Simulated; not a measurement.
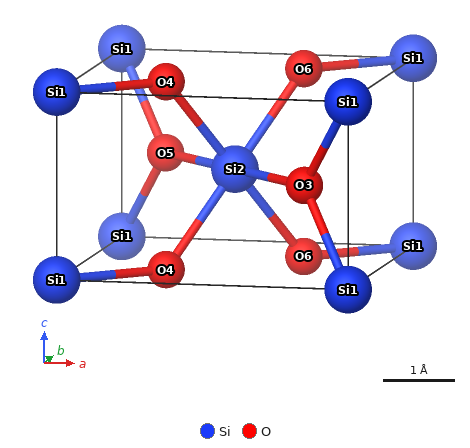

The structure as given in the input (ball-and-stick view of the cell of the calculation, seen slightly off an axis; atoms are numbered from 1 in the order of the input).

# What a change does: geometry relaxation on SiO2

System: SiO2 (P4₂/mnm, 6 atoms in the cell).
Method of the first run: Kohn-Sham DFT of a periodic cell, r2SCAN, built-in PAW, no spin polarisation.

The structure derives from a Materials Project entry. Text and figures count atoms from 1; the logs count them from 0 in places.

### Input, the first run
```yaml
crystal:
  lattice:
    - [4.233169, 0.0, 0.0]
    - [0.0, 4.233169, 0.0]
    - [0.0, 0.0, 2.693495]
  atoms:
    - { symbol: Si, position: [0.0, 0.0, 0.0] }
    - { symbol: Si, position: [0.5, 0.5, 0.5] }
    - { symbol: O, position: [0.806839, 0.193161, 0.5] }
    - { symbol: O, position: [0.306839, 0.306839, 0.0] }
    - { symbol: O, position: [0.193161, 0.806839, 0.5] }
    - { symbol: O, position: [0.693161, 0.693161, 0.0] }
hamiltonian:
  xc: r2scan
  pseudopotentials: { kind: paw }
kpoints:
  mp_grid: { grid: [6, 6, 10] }
scf:
  occupations: { method: fermi_dirac, width: 0.05 }
output:
  forces: true
  stress: true
  eigenvalues: true
  write_density: true
  write_potential: true
  elf: true
  volumetric_format: npy
relax:
  f_tol: 0.01
  max_steps: 40
  cell: { stress_tol: 0.05 }
```

Command:
```bash
dft run input.yaml --threads 2 --pin off --max-ram 5632MiB --backend cpu --events-out ev --progress --plain --runs-dir out
```

Hardware: 2 threads of Arm Neoverse V1, 24 GiB of memory available, shared host.

### Output, shortened to warnings, some set-up lines, iterations and results (the first run)
```
Basis set: ecut = 500 eV, 1217 PW (Γ), exchange–correlation on 128×128×80 points (64 copies of the dense FFT grid, shifted against one another)
Symmetry: 16 space group operations
k-points: 60 of 360
Initial density: superposition of atomic densities (neutral atoms: chi_scale 0, normalization atom), corrected by the library's trained network
[...]
SCF iter   1: F=—  HF=-3559.012024 eV  |F-HF|=—  |Δ(HF+E_count)|=         —  Δρ=1.13e-2  dr2=5.79e-2  dr2_τ=4.78e-1  ethr=1.77e-3  ⟨swp⟩=6.1  Hψ=7325  notcnv=0
SCF iter   2: F=—  HF=-3559.290604 eV  |F-HF|=—  |Δ(HF+E_count)|=   2.79e-1  Δρ=6.33e-3  dr2=7.37e-3  dr2_τ=1.51e-3  ethr=1.81e-4  ⟨swp⟩=3.0  Hψ=3192  notcnv=0  defer=106
SCF iter   3: F=—  HF=-3559.291396 eV  |F-HF|=—  |Δ(HF+E_count)|=   7.92e-4  Δρ=1.84e-3  dr2=6.75e-4  dr2_τ=1.11e-4  ethr=2.30e-5  ⟨swp⟩=3.0  Hψ=2175  notcnv=0  defer=106
SCF iter   4: F=—  HF=-3559.291445 eV  |F-HF|=—  |Δ(HF+E_count)|=   4.96e-5  Δρ=2.43e-4  dr2=1.74e-5  dr2_τ=1.83e-6  ethr=2.11e-6  ⟨swp⟩=2.7  Hψ=2186  notcnv=0  defer=106
SCF iter   5: F=—  HF=-3559.291442 eV  |F-HF|=—  |Δ(HF+E_count)|=   3.43e-6  Δρ=9.35e-5  dr2=3.50e-6  dr2_τ=1.89e-7  ethr=5.43e-8  ⟨swp⟩=2.0  Hψ=2073  notcnv=0  defer=106
[... 35 lines ...]
SCF iter   3: F=—  HF=-3559.337031 eV  |F-HF|=—  |Δ(HF+E_count)|=   3.81e-7  Δρ=9.28e-6  dr2=2.52e-8  dr2_τ=3.75e-9  ethr=5.61e-10  ⟨swp⟩=2.1  Hψ=2134  notcnv=0
SCF iter   4: F=—  HF=-3559.337031 eV  |F-HF|=—  |Δ(HF+E_count)|=   7.03e-9  Δρ=1.43e-6  dr2=2.93e-10  dr2_τ=1.52e-10  ethr=7.87e-11  ⟨swp⟩=2.0  Hψ=2033  notcnv=0
SCF iter   5: F=-3559.337031 eV  HF=-3559.337031 eV  |F-HF|=1.18e-11  |Δ(HF+E_count)|=  4.54e-10  Δρ=3.42e-7  dr2=2.78e-11  dr2_τ=6.49e-12  ethr=1.00e-12  ⟨swp⟩=6.8  Hψ=6745  …
SCF 7 converged in 5 iterations: F = -3559.337031 eV  dr2 = 2.78e-11
relax step   7: F+E_penalty+E_count = -3559.33703102 eV  Δ(F+E_penalty+E_count) = +1.234e-3 eV  max|allowed force component| = 1.801e-4 eV/Å  Δτ_max = 0.0000 Å  P = +0.037 …
basis re-selected at this cell: Δ(F+E_penalty+E_count) = +1.234e-3 eV, ΔP = +0.038 GPa vs the last step (what re-selecting the basis moved, of the pressure what is left beyond the Pulay correction that the steps carried, after the strain that the cell walked since its last selection, with what the …
SCF converged after 5 iterations
Free energy (F): -3559.337031 eV
Harris-Foulkes:  -3559.337031 eV  (|F-HF|=1.18e-11)
Internal energy: -3559.337031 eV  (E = F + TS)
E sigma→0 (E₀):  -3559.337031 eV
Fermi energy:    13.381819 eV
--- Per-component energies (eV) ---
  E_band       = 42.620147
  E_kinetic    = 820.143502
  E_local      = -1224.531657  (includes V_loc(G=0)·N_el)
  E_nonlocal   = 231.728022
  E_hartree    = 437.757853
  E_xc         = -404.031667
  E_vxc        = -533.692634  (∫ρ·V_xc dr)
  E_paw        = -1683.071431  (= ΣΔE_a)
  E_vpaw       = -158.451771  (= ΣTr[D̂ρ^β])
  E_aug_tail   = 0.004652  (compensation charges beyond the density's cutoff)
  E_vtau       = 31.904178  (kinetic-family band-sum trace: ∫τ·v_τ [+ j·A + Jᵃ·Aᵃ] dr)
  E_ewald      = -1737.055676
  E_core_change = -0.280630  (= ΣΔE_core)
  E_smearing   = -0.000000  (= −TS)
  E_closure    = -0.000000  (closes the sum)
  Σ components = -3559.337031   (vs F -3559.337031, Δ=0.00e0)
--- Forces (eV/Å), atoms counted from 1 ---
  atom   1  Si    -0.00000000    -0.00000000    -0.00000000
  atom   2  Si    -0.00000000    -0.00000000     0.00000000
  atom   3  O     -0.00018005     0.00018005     0.00000000
  atom   4  O     -0.00018005    -0.00018005     0.00000000
  atom   5  O      0.00018005    -0.00018005    -0.00000000
  atom   6  O      0.00018005     0.00018005    -0.00000000
  max |Σ_I F_I| component: 3.08e-32 eV/Å
--- Stress (GPa, compression-positive) ---
        0.036598      -0.000000       0.000000
       -0.000000       0.036598       0.000000
        0.000000       0.000000       0.037287
  P = ⅓ Tr σ = 0.0368 GPa (0.368 kbar)
--- Relaxed structure (6 steps of the walk, 6 accepted, 1 SCFs on fresh bases) ---
  F+E_penalty+E_count = -3559.33703102 eV   max|allowed force component| = 1.801e-4 eV/Å   (the final SCF, on the basis selected at the relaxed cell)
  cell:  # Å, volume = 46.7415 Å³
    - [4.185002648869296, -3.3587799792863544e-34, -1.3295168640788425e-33]
[...]
```

The input of the second run differs as follows (lines with − go, lines with + come):
```diff
-  xc: r2scan
+  xc: pbe
```

What does this change do to the results?

The total energies belong to different methods, so their difference says nothing on which is more stable or more accurate. The gap on the mesh goes from 6.51 to 5.04 eV. The volume per atom goes from 7.79 to 8.05 Å³. The functional changes from r2SCAN to PBE. The SCF takes 24 iterations over all geometry steps against 31. The default cutoff goes from 500 to 420 eV with the change. On the same kind of shared host the second run took about 0.4 times as long.

### Output, shortened to warnings, some set-up lines, iterations and results (the second run)
```
Basis set: ecut = 420 eV, 961 PW (Γ), exchange–correlation on 60×60×40 points (8 copies of the dense FFT grid, shifted against one another)
Symmetry: 16 space group operations
k-points: 60 of 360
Initial density: superposition of atomic densities (neutral atoms: chi_scale 0, normalization atom), corrected by the library's trained network
[...]
SCF iter   1: F=—  HF=-3547.017612 eV  |F-HF|=—  |Δ(HF+E_count)|=         —  Δρ=2.82e-3  dr2=1.23e-3  ethr=1.77e-3  ⟨swp⟩=6.0  Hψ=7167  notcnv=0  defer=2
SCF iter   2: F=—  HF=-3547.018505 eV  |F-HF|=—  |Δ(HF+E_count)|=   8.93e-4  Δρ=1.45e-3  dr2=3.25e-4  ethr=3.86e-6  ⟨swp⟩=2.0  Hψ=2738  notcnv=0  defer=8
SCF iter   3: F=—  HF=-3547.018615 eV  |F-HF|=—  |Δ(HF+E_count)|=   1.10e-4  Δρ=6.14e-4  dr2=5.39e-5  ethr=1.01e-6  ⟨swp⟩=2.0  Hψ=1936  notcnv=0  defer=8
SCF iter   4: F=—  HF=-3547.018649 eV  |F-HF|=—  |Δ(HF+E_count)|=   3.43e-5  Δρ=9.71e-5  dr2=3.11e-6  ethr=1.68e-7  ⟨swp⟩=2.0  Hψ=2128  notcnv=0  defer=8
SCF iter   5: F=—  HF=-3547.018649 eV  |F-HF|=—  |Δ(HF+E_count)|=   5.62e-7  Δρ=2.09e-5  dr2=1.16e-7  ethr=9.71e-9  ⟨swp⟩=2.1  Hψ=2023  notcnv=0  defer=8
[... 26 lines ...]
SCF iter   2: F=—  HF=-3547.018768 eV  |F-HF|=—  |Δ(HF+E_count)|=   1.46e-5  Δρ=9.04e-6  dr2=5.23e-9  ethr=5.98e-11  ⟨swp⟩=3.4  Hψ=2947  notcnv=0
SCF iter   3: F=—  HF=-3547.018768 eV  |F-HF|=—  |Δ(HF+E_count)|=   7.33e-8  Δρ=4.09e-6  dr2=8.31e-10  ethr=1.63e-11  ⟨swp⟩=2.0  Hψ=2030  notcnv=0
SCF iter   4: F=-3547.018768 eV  HF=-3547.018768 eV  |F-HF|=2.04e-10  |Δ(HF+E_count)|=   1.83e-8  Δρ=5.61e-7  dr2=4.65e-11  ethr=1.00e-12  ⟨swp⟩=5.0  Hψ=7205  notcnv=0
SCF 6 converged in 4 iterations: F = -3547.018768 eV  dr2 = 4.65e-11
relax step   6: F+E_penalty+E_count = -3547.01876790 eV  Δ(F+E_penalty+E_count) = -9.084e-5 eV  max|allowed force component| = 3.913e-5 eV/Å  Δτ_max = 0.0000 Å  P = +0.004 …
basis re-selected at this cell: Δ(F+E_penalty+E_count) = -9.084e-5 eV, ΔP = +0.004 GPa vs the last step (what re-selecting the basis moved, of the pressure what is left beyond the Pulay correction that the steps carried, after the strain that the cell walked since its last selection, with what the …
SCF converged after 4 iterations
Free energy (F): -3547.018768 eV
Harris-Foulkes:  -3547.018768 eV  (|F-HF|=2.04e-10)
Internal energy: -3547.018768 eV  (E = F + TS)
E sigma→0 (E₀):  -3547.018768 eV
Fermi energy:    12.524656 eV
--- Per-component energies (eV) ---
  E_band       = 53.006420
  E_kinetic    = 810.608450
  E_local      = -1244.763619  (includes V_loc(G=0)·N_el)
  E_nonlocal   = 235.667633
  E_hartree    = 440.935305
  E_xc         = -411.043510
  E_vxc        = -478.425812  (∫ρ·V_xc dr)
  E_paw        = -1661.189559  (= ΣΔE_a)
  E_vpaw       = -151.961338  (= ΣTr[D̂ρ^β])
  E_aug_tail   = 0.010307  (compensation charges beyond the density's cutoff)
  E_ewald      = -1717.243775
  E_smearing   = -0.000000  (= −TS)
  E_closure    = 0.000000  (closes the sum)
  Σ components = -3547.018768   (vs F -3547.018768, Δ=0.00e0)
--- Forces (eV/Å), atoms counted from 1 ---
  atom   1  Si    -0.00000000    -0.00000000     0.00000000
  atom   2  Si    -0.00000000    -0.00000000     0.00000000
  atom   3  O      0.00003913    -0.00003913    -0.00000000
  atom   4  O      0.00003913     0.00003913     0.00000000
  atom   5  O     -0.00003913     0.00003913     0.00000000
  atom   6  O     -0.00003913    -0.00003913    -0.00000000
  max |Σ_I F_I| component: 2.17e-18 eV/Å
--- Stress (GPa, compression-positive) ---
        0.012537       0.000000       0.000000
        0.000000       0.012537       0.000000
        0.000000       0.000000      -0.013116
  P = ⅓ Tr σ = 0.0040 GPa (0.040 kbar)
--- Relaxed structure (5 steps of the walk, 4 accepted, 1 SCFs on fresh bases) ---
  F+E_penalty+E_count = -3547.01876790 eV   max|allowed force component| = 3.913e-5 eV/Å   (the final SCF, on the basis selected at the relaxed cell)
  cell:  # Å, volume = 48.2782 Å³
[...]
```

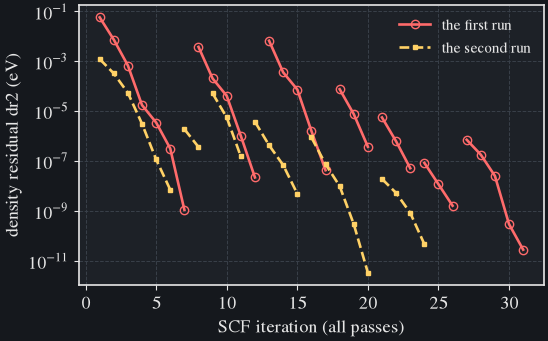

Convergence of the two runs: density residual dr2 against the SCF iteration. A break in a curve parts two SCF passes. The first run takes 31 iterations in all, and the second run takes 24.

### The two runs side by side

| quantity | the first run | the second run |
| --- | --- | --- |
| outcome | converged | converged |
| free energy per atom (eV) | −593.2228 | −591.1698 |
| gap on the mesh (eV) | 6.51 | 5.04 |
| pressure (GPa) | 0.04 | 0.00 |
| volume per atom (Å³) | 7.79 | 8.05 |
| largest force (eV/Å) | 0.000 | 0.000 |
| SCF iterations | 31 | 24 |
| irreducible k-points | 60 | 60 |
| wall time (shared host) | 33 s | 13 s |
